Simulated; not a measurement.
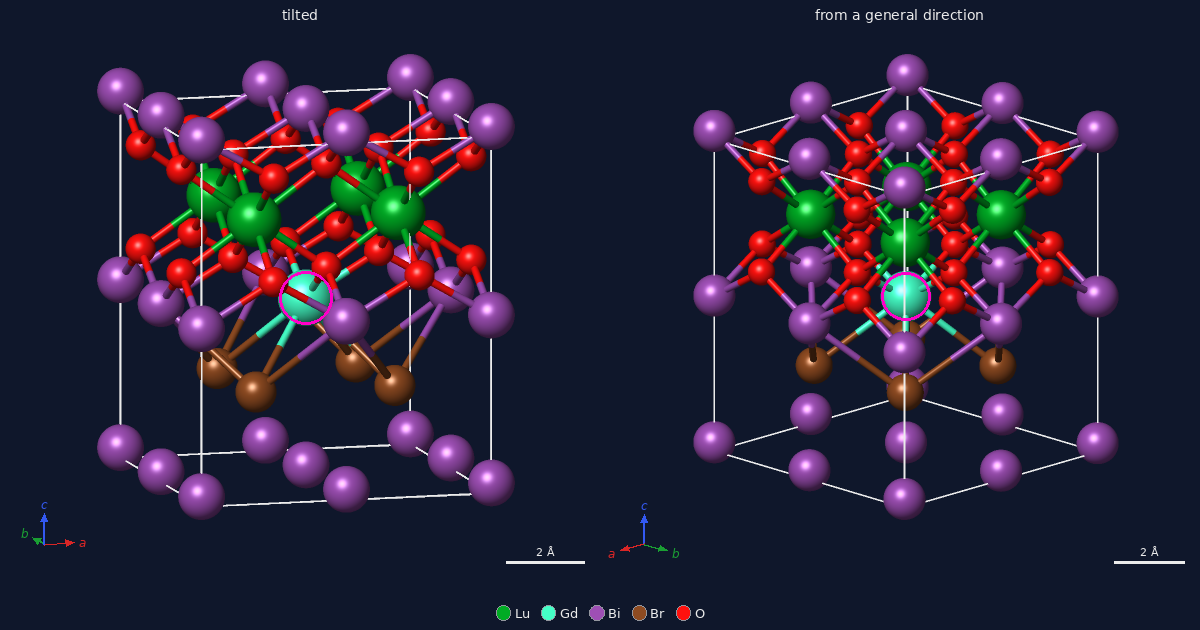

The image is a ball-and-stick drawing of a crystal, viewed slightly off an axis and from a general direction. The wireframe shows the supercell. The host is LuBi₂BrO₄, in a cell of 32 sites, and the cell is neutral. A ring marks the defect's site.

**Describe the defect.**

Gadolinium on a bismuth site (a substitutional impurity). It is bonded to four Br and four O (about 3.4 Å to Br, 2.3 Å to O).

The atoms were relaxed in the host's cell with DFT PBE+U, scalar-relativistic, plane waves, PAW.

The PBE+U relaxation behind this (32 atoms in its input) needed 55 s of wall time on 8 threads of Arm Neoverse V1, with a peak memory of 1.7 GiB. The machine was shared with other jobs. The program was a development build.
